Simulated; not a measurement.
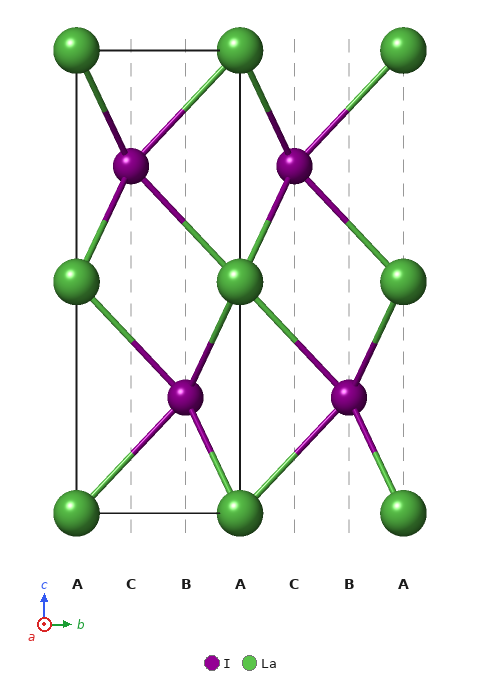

The picture looks along a close-packed row of the hexagonal mesh; c points upwards. The dashed lines mark the three columns A (0, 0), B (1/3, 2/3) and C (2/3, 1/3). The sequence starts with the first layer at or above the cell's origin.

System LaI (space group P6_3/mmc, No. 194); source of the atomic positions: the end point of a relaxation with the program, DFT, PAW plane waves, r2scan.

**Read off the stacking sequence over one period.**

La(A) – I(B) – La(A) – I(C) (four layers in 9.77 Å).

**How are the I layers alone stacked?**

I layers alone: BC, the hexagonal type.

**Which positions between or in the I layers do the other atoms fill?**

La: two octahedral sites in each hexagonal cell.

Heights of the layers:

| layer | atoms (column) | height (Å) | to next (Å) |
| --- | --- | --- | --- |
| 1 | La(A) | 0.00 | 2.44 |
| 2 | I(B) | 2.44 | 2.44 |
| 3 | La(A) | 4.88 | 2.44 |
| 4 | I(C) | 7.33 | 2.44 |

The run behind this (4 atoms in its input) took 78 s of wall time on 2 threads of Arm Neoverse V2. The command was `dft run input.yaml --threads 2 --pin off --max-ram 3584MiB --backend cpu --events-out ev --progress --plain --runs-dir out`. The host was shared with other jobs. The program was a development build.
